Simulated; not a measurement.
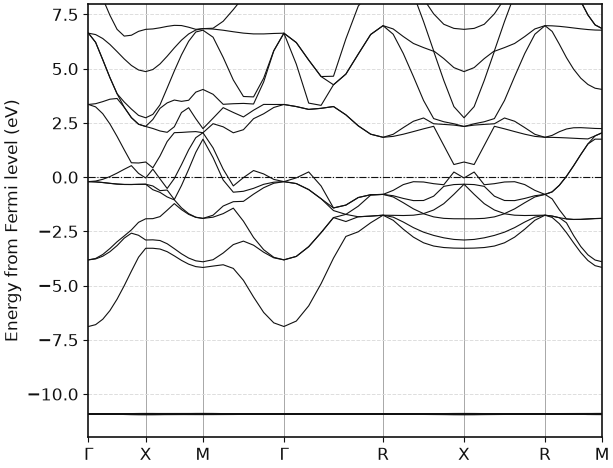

Band structure. Energies are counted from the Fermi level. The path runs straight from each named point to the next.

Which Bravais lattice do the labels of the path belong to?

A simple cubic lattice: the path Γ–X–M–Γ–R–X–R–M runs through the special points of its Brillouin zone.

Input of the run:

```
crystal:
  lattice:
    - [3.27, 0.0, 0.0]
    - [0.0, 3.27, 0.0]
    - [0.0, 0.0, 3.27]
  atoms:
    - { symbol: Hf, position: [0.0, 0.0, 0.0] }
    - { symbol: Tc, position: [0.5, 0.5, 0.5] }
kpoints:
  mp_grid: { grid: [13, 13, 13] }
  band_path:
    path:
      - [0.0, 0.0, 0.0]
      - [0.0, 0.5, 0.0]
      - [0.5, 0.5, 0.0]
      - [0.0, 0.0, 0.0]
      - [0.5, 0.5, 0.5]
      - [0.0, 0.5, 0.0]
      - [0.5, 0.5, 0.5]
      - [0.5, 0.5, 0.0]
    npoints: 8
scf:
  occupations: { method: fermi_dirac, width: 0.05 }
hamiltonian:
  xc: pbe
  pseudopotentials: { kind: all_electron, datasets: crystal }
output:
  forces: true
  stress: true
  eigenvalues: true
  efg: { contact_densities: true }
```

Launched with:
```bash
dft run input.yaml --threads 1 --pin off --max-ram 2048MiB --backend cpu --events-out ev --progress --plain --runs-dir out
```

Does this material conduct, going by its bands?

A metal: 2 bands cross the Fermi level along this path.

On which lines of the path do bands cross the Fermi level?

Bands cross the Fermi level on every line of the path.

Spin-orbit coupling is left out, which matters for Hf.

The run behind this (2 atoms in its input) needed 37 s of wall time on one thread of AMD EPYC 7R43 (Zen 3), with a peak memory of 0.73 GiB. The host was shared, and the program was a development build.
